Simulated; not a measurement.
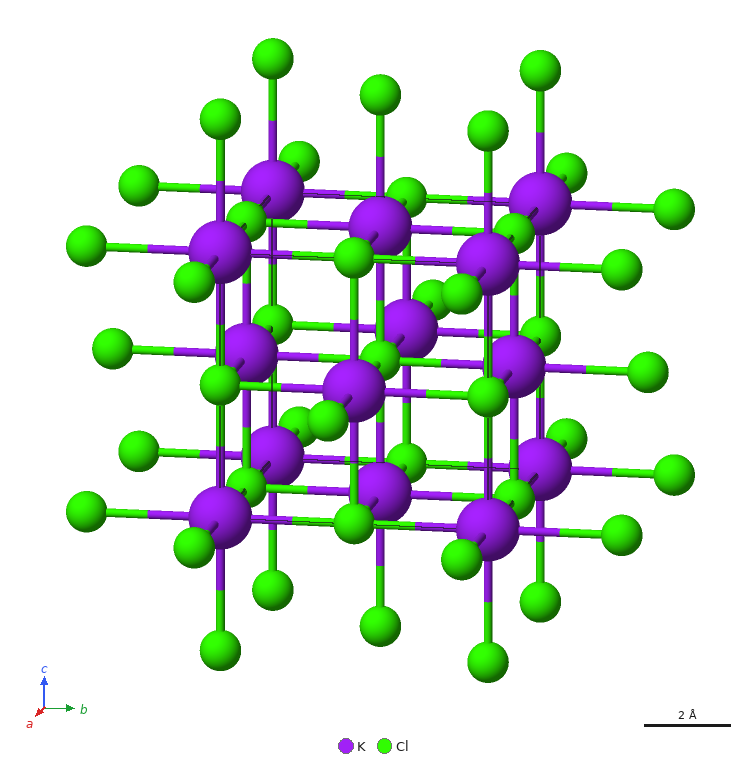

Crystal structure, ball-and-stick style, seen slightly off an axis. The edges of the conventional unit cell are marked. A few atoms beyond the faces are included.

KCl, space group Fm-3m (No. 225), a = 6.38 Å, b = 6.38 Å, c = 6.38 Å, α = 90.00°, β = 90.00°, γ = 90.00°.

Calculation details: unnamed code, DFT PBE, scalar-relativistic, plane waves, PAW; an energy cutoff of 420 eV, k-points about 0.28 Å⁻¹ apart, Gaussian smearing of 0.02 eV, no spin polarisation.

What is the band gap, if any?

An insulator at this level, with a gap of 5.05 eV on the k-mesh (the true edges may lie between mesh points, so the gap can be somewhat smaller).

Provenance: a structure as deposited in the Crystallography Open Database. Earlier steps of the study, as a rule a relaxation of our own, may have changed the cell and positions, so they can lie some per cent off the listed ones. A calculation with the program used it as input.

A run of the calculation behind this (2 atoms in its input, 2 SCF iterations) took 1.6 s (wall time) on one thread of Arm Neoverse V2, with a peak memory of 0.26 GiB. The host was shared, and the program was a development build.
